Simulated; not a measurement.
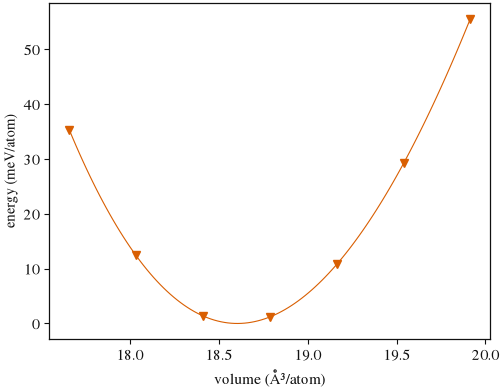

Plotted: energy against volume.

Calculation: plane-wave DFT, no spin polarisation; energies at scaled volumes of the given cell, shape and fractions fixed, counted from the fit's minimum, third-order Birch-Murnaghan fit. Level: HSE06.

For which of these solids was it computed?
A. Ta, Fm-3m (No. 225)
B. SnSe, Fm-3m (No. 225)
C. Mo, Im-3m (No. 229)

Answer. A, Ta: energy from 1.16 meV/atom to 55.56 meV/atom, V0 18.61 Å³/atom, B0 216 GPa. The others give: Mo, energy from 0.37 meV/atom to 93.26 meV/atom, V0 15.49 Å³/atom, B0 291 GPa; SnSe, energy from 0.35 meV/atom to 20.24 meV/atom, V0 26.96 Å³/atom, B0 52.9 GPa.

For Mo, limits of the calculation: coarse k mesh.

For Ta, limits of the calculation: coarse k mesh.

Cost: 3 timed runs behind this (HSE06 equation of state) took 69 s to 2.3 min of wall time each, on 2 threads of AMD EPYC 7R13 (Zen 3). The hosts were shared, and the program was a development build.
